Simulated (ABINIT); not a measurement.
**Positron calculation of ZnAu (part 1 of 2)**

- system: ZnAu (Pm-3m, 2 atoms in the cell)
- method: Kohn-Sham DFT of a periodic cell, PBE, JTH PAW PBE v2.0, no spin polarisation (ABINIT 10.8.3)

The structure derives from an entry of the Crystallography Open Database.

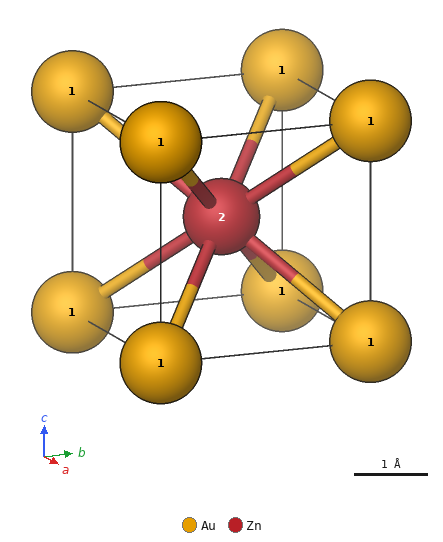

**Figure 1.** The input geometry (ball-and-stick view of the cell of the calculation, seen slightly off an axis; atoms are numbered from 1 in the order of the input).

Results in brief

```csv
quantity,value
outcome,converged
space group (tolerance 0.01 Å),Pm-3m (221)
electrons treated,23
free energy,−2679.7582 eV
positron lifetime (one of the program's estimates),123.0 ps
Fermi energy of the self-consistent step,9.861 eV
gap on the k-point mesh,none (metallic)
pressure,4.72 GPa
largest force (length of the vector),under 0.001 eV/Å
hardware,"1 thread of Arm Neoverse V1, 24 GiB of memory available, shared host"
wall time,22 s
peak memory,0.08 GiB
```

Notes

Points of doubt noted for this run: cutoff too low for stress; PAW basis incomplete for positron. Spin–orbit coupling is left out, which matters for Au.

Input
```
# Datasets
ndtset 2

# Pseudopotentials
pp_dirpath "./"
pseudos "Au.GGA_PBE-JTH.xml, Zn.GGA_PBE-JTH.xml"

# Structure
acell 3.147 3.147 3.147 Angstrom
rprim
     1.0000000000     0.0000000000     0.0000000000
     0.0000000000     1.0000000000     0.0000000000
     0.0000000000     0.0000000000     1.0000000000
ntypat 2
znucl 79 30
natom 2
typat 1 2
xred
            0.0            0.0            0.0
            1/2            1/2            1/2

# Plane-wave basis
ecut 435.382180 eV
pawecutdg 32.0

# Exchange and correlation
ixc 11

# SCF cycle
nstep 80

# Output
iomode 3
prteig 0
prtebands 0
prtwf 0

# Dataset 1: electrons
kptopt1 1
ngkpt1 6 6 6
nshiftk1 1
shiftk1 0.0 0.0 0.0
nband1 16
occopt1 7
tsmear1 0.00499791
tolvrs1 1.0e-10
prtden1 1

# Dataset 2: positron in the electrons' density
positron2 1
ixcpositron2 11
getden2 1
kptopt2 0
nkpt2 1
kpt2 0.0 0.0 0.0
nband2 1
occopt2 2
occ2 1.0
posocc2 1.0
toldfe2 1.0e-7
nline2 10
nnsclo2 2
optforces2 0
optstress2 0
prtden2 0
```

Launch command:
```bash
abinit run.abi > log 2>&1
```

What the program printed
```
.Version 10.8.3 of ABINIT
 DATASET    1 : space group Pm -3 m (#221); Bravais cP (primitive cubic)
================================================================================
 Values of the parameters that define the memory need for DATASET  1.
     intxc =       0    ionmov =       0      iscf =      17    lmnmax =      18
     lnmax =       6     mgfft =      24  mpssoang =       3    mqgrid =    3001
     natom =       2  nloc_mem =       2    nspden =       1   nspinor =       1
    nsppol =       1      nsym =      48    n1xccc =       1    ntypat =       2
    occopt =       7   xclevel =       2
       mpw =         655          nfft =       13824          nkpt =          20
 PAW method is used; the additional fine FFT grid is defined by:
   mgfftf=        32    nfftf =     32768
================================================================================
================================================================================

 DATASET    2 : space group Pm -3 m (#221); Bravais cP (primitive cubic)
================================================================================
 Values of the parameters that define the memory need for DATASET  2.
     intxc =       0    ionmov =       0      iscf =      17    lmnmax =      18
     lnmax =       6     mgfft =      24  mpssoang =       3    mqgrid =    3001
     natom =       2  nloc_mem =       2    nspden =       1   nspinor =       1
    nsppol =       1      nsym =      48    n1xccc =       1    ntypat =       2
    occopt =       2   xclevel =       2
       mpw =         310          nfft =       13824          nkpt =           1
 PAW method is used; the additional fine FFT grid is defined by:
   mgfftf=        32    nfftf =     32768
================================================================================
================================================================================

--------------------------------------------------------------------------------
------------- Echo of variables that govern the present computation ------------
--------------------------------------------------------------------------------
 -outvars: echo values of preprocessed input variables --------
            acell      5.9469681182E+00  5.9469681182E+00  5.9469681182E+00 Bohr
              amu      1.96966540E+02  6.53900000E+01
             ecut      1.60000000E+01 Hartree
           getden1          0
           getden2          1
              ixc          11
      ixcpositron1          1
      ixcpositron2         11
           jdtset        1    2
           kptopt1          1
           kptopt2          0
         kptrlatt        6    0    0      0    6    0      0    0    6
          kptrlen1     3.56818087E+01
          kptrlen2     3.00000000E+01
            natom           2
            nband1         16
            nband2          1
           ndtset           2
            ngfft          24      24      24
          ngfftdg          32      32      32
             nkpt1         20
             nkpt2          1
            nline1          4
            nline2         10
           nnsclo1          0
           nnsclo2          2
            nstep          80
             nsym          48
           ntypat           2
           occopt1          7
           occopt2          2
        optforces1          2
        optforces2          0
        optstress1          1
        optstress2          0
        pawecutdg      3.20000000E+01 Hartree
         positron1          0
         positron2          1
           prtden1          1
           prtden2          0
        prtebands           0
           prteig           0
            prtwf           0
           shiftk1     0.00000000E+00  0.00000000E+00  0.00000000E+00
           shiftk2     5.00000000E-01  5.00000000E-01  5.00000000E-01
          spgroup         221
           toldfe1     0.00000000E+00 Hartree
           toldfe2     1.00000000E-07 Hartree
           tolvrs1     1.00000000E-10
           tolvrs2     0.00000000E+00
           tsmear1     4.99791000E-03 Hartree
           tsmear2     1.00000000E-02 Hartree
            typat      1  2
           useylm           1
           xangst      0.0000000000E+00  0.0000000000E+00  0.0000000000E+00
                       1.5735000000E+00  1.5735000000E+00  1.5735000000E+00
            xcart      0.0000000000E+00  0.0000000000E+00  0.0000000000E+00
                       2.9734840591E+00  2.9734840591E+00  2.9734840591E+00
             xred      0.0000000000E+00  0.0000000000E+00  0.0000000000E+00
                       5.0000000000E-01  5.0000000000E-01  5.0000000000E-01
            znucl       79.00000   30.00000

================================================================================

 chkinp: Checking input parameters for consistency, jdtset=   1.

 chkinp: Checking input parameters for consistency, jdtset=   2.

================================================================================
== DATASET  1 ==================================================================

--- !DatasetInfo
iteration_state: {dtset: 1, }
dimensions: {natom: 2, nkpt: 20, mband: 16, nsppol: 1, nspinor: 1, nspden: 1, mpw: 655, }
cutoff_energies: {ecut:  16.0, pawecutdg:  32.0, }
electrons: {nelect:   2.30000000E+01, charge:   0.00000000E+00, occopt:   7.00000000E+00, tsmear:   4.99791000E-03, }
meta: {optdriver: 0, ionmov: 0, optcell: 0, iscf: 17, paral_kgb: 0, }
...

 Exchange-correlation functional for the present dataset will be:
  GGA: Perdew-Burke-Ernzerhof functional - ixc=11
  J.P.Perdew, K.Burke, M.Ernzerhof, PRL 77, 3865 (1996)

 Real(R)+Recip(G) space primitive vectors, cartesian coordinates (Bohr,Bohr^-1):
 R(1)=  5.9469681  0.0000000  0.0000000  G(1)=  0.1681529  0.0000000  0.0000000
 R(2)=  0.0000000  5.9469681  0.0000000  G(2)=  0.0000000  0.1681529  0.0000000
 R(3)=  0.0000000  0.0000000  5.9469681  G(3)=  0.0000000  0.0000000  0.1681529
 Unit cell volume ucvol=  2.1032303E+02 bohr^3
 Angles (23,13,12)=  9.00000000E+01  9.00000000E+01  9.00000000E+01 degrees

 Coarse grid specifications (used for wave-functions):

 getcut: wavevector=  0.0000  0.0000  0.0000  ngfft=  24  24  24
         ecut(hartree)=     16.000   => boxcut(ratio)=   2.24125

 getcut : COMMENT -
  Note that boxcut > 2.2 ; recall that boxcut=Gcut(box)/Gcut(sphere) = 2
  is sufficient for exact treatment of convolution.
  Such a large boxcut is a waste : you could raise ecut
  e.g. ecut=   20.092826 Hartrees makes boxcut=2

 Fine grid specifications (used for densities):

 getcut: wavevector=  0.0000  0.0000  0.0000  ngfft=  32  32  32
         ecut(hartree)=     32.000   => boxcut(ratio)=   2.11307

--- Pseudopotential description ------------------------------------------------
- pspini: atom type   1  psp file is ./Au.GGA_PBE-JTH.xml
 Pseudopotential format is: paw10
 basis_size (lnmax)=  6 (lmn_size= 18), orbitals=   0   0   1   1   2   2
 Spheres core radius: rc_sph= 2.50869560
 Shapefunction is SIN type: shapef(r)=[sin(pi*r/rshp)/(pi*r/rshp)]**2
 Radius for shape functions =  2.26305713
 Compensation charge density is not taken into account in XC energy/potential

- pspini: atom type   2  psp file is ./Zn.GGA_PBE-JTH.xml
 Pseudopotential format is: paw10
 basis_size (lnmax)=  6 (lmn_size= 18), orbitals=   0   0   1   1   2   2
 Spheres core radius: rc_sph= 2.30769763
 Shapefunction is SIN type: shapef(r)=[sin(pi*r/rshp)/(pi*r/rshp)]**2
 Radius for shape functions =  1.80965103
 Compensation charge density is not taken into account in XC energy/potential

   9.99277798E+02                                ecore*ucvol(ha*bohr**3)
--------------------------------------------------------------------------------

================================================================================

--- !BeginCycle
iteration_state: {dtset: 1, }
solver: {iscf: 17, nstep: 80, nline: 4, wfoptalg: 10, }
tolerances: {tolvrs: 1.00E-10, }
...

     iter   Etot(hartree)      deltaE(h)  residm     nres2
 ETOT  1  -98.217579365084    -9.822E+01 1.971E+00 1.029E+01
 ETOT  2  -98.522865193058    -3.053E-01 2.383E-01 6.915E+00
 ETOT  3  -98.455529490532     6.734E-02 3.410E-01 1.761E+00
 ETOT  4  -98.476326216140    -2.080E-02 3.433E-02 5.288E-01
 ETOT  5  -98.480879529351    -4.553E-03 5.028E-02 5.112E-01
 ETOT  6  -98.487369464476    -6.490E-03 8.721E-03 1.678E+00
 ETOT  7  -98.479878182970     7.491E-03 1.001E-02 2.638E-01
 ETOT  8  -98.479863512422     1.467E-05 8.309E-03 1.899E-01
 ETOT  9  -98.479689868278     1.736E-04 3.218E-03 9.232E-02
 ETOT 10  -98.479315660063     3.742E-04 3.184E-03 4.427E-02
 ETOT 11  -98.482380455542    -3.065E-03 3.248E-03 6.452E-01
 ETOT 12  -98.479083938594     3.297E-03 3.197E-03 1.196E-02
 ETOT 13  -98.479570968336    -4.870E-04 2.168E-03 6.935E-02
 ETOT 14  -98.479616388764    -4.542E-05 9.659E-04 7.545E-02
 ETOT 15  -98.479507872028     1.085E-04 2.883E-03 5.266E-02
 ETOT 16  -98.479267032742     2.408E-04 3.699E-04 3.567E-03
 ETOT 17  -98.479293581794    -2.655E-05 2.373E-03 5.601E-04
 ETOT 18  -98.479307792081    -1.421E-05 1.250E-04 1.825E-03
 ETOT 19  -98.479310061931    -2.270E-06 1.607E-03 2.067E-03
 ETOT 20  -98.479302693131     7.369E-06 2.362E-04 9.879E-04
 ETOT 21  -98.479300993577     1.700E-06 9.705E-04 1.498E-03
 ETOT 22  -98.479317419544    -1.643E-05 2.976E-04 3.403E-03
 ETOT 23  -98.479300530711     1.689E-05 6.576E-04 8.927E-04
 ETOT 24  -98.479299818102     7.126E-07 3.293E-04 2.990E-04
 ETOT 25  -98.479298315802     1.502E-06 6.044E-04 2.798E-06
 ETOT 26  -98.479298758513    -4.427E-07 3.294E-04 1.598E-05
 ETOT 27  -98.479298733147     2.537E-08 5.110E-04 7.128E-07
 ETOT 28  -98.479298747558    -1.441E-08 3.163E-04 7.374E-07
 ETOT 29  -98.479298744259     3.299E-09 4.240E-04 1.784E-07
 ETOT 30  -98.479298745135    -8.767E-10 2.881E-04 1.784E-07
 ETOT 31  -98.479298745294    -1.587E-10 3.343E-04 1.815E-08
 ETOT 32  -98.479298745434    -1.401E-10 2.456E-04 7.148E-08
 ETOT 33  -98.479298745816    -3.818E-10 2.568E-04 1.707E-08
 ETOT 34  -98.479298745769     4.708E-11 2.039E-04 1.300E-08
 ETOT 35  -98.479298745477     2.922E-10 1.979E-04 8.973E-09
 ETOT 36  -98.479298745531    -5.396E-11 1.694E-04 9.947E-09
 ETOT 37  -98.479298745545    -1.432E-11 1.525E-04 8.006E-09
 ETOT 38  -98.479298746161    -6.165E-10 1.404E-04 5.886E-08
 ETOT 39  -98.479298745534     6.278E-10 1.168E-04 4.177E-09
 ETOT 40  -98.479298745572    -3.884E-11 1.152E-04 1.219E-09
 ETOT 41  -98.479298745608    -3.567E-11 8.845E-05 8.597E-12

 At SCF step   41       nres2   =  8.60E-12 < tolvrs=  1.00E-10 =>converged.

 Cartesian components of stress tensor (hartree/bohr^3)
  sigma(1 1)= -1.60536848E-04  sigma(3 2)=  0.00000000E+00
  sigma(2 2)= -1.60536848E-04  sigma(3 1)=  0.00000000E+00
  sigma(3 3)= -1.60536848E-04  sigma(2 1)=  0.00000000E+00
```
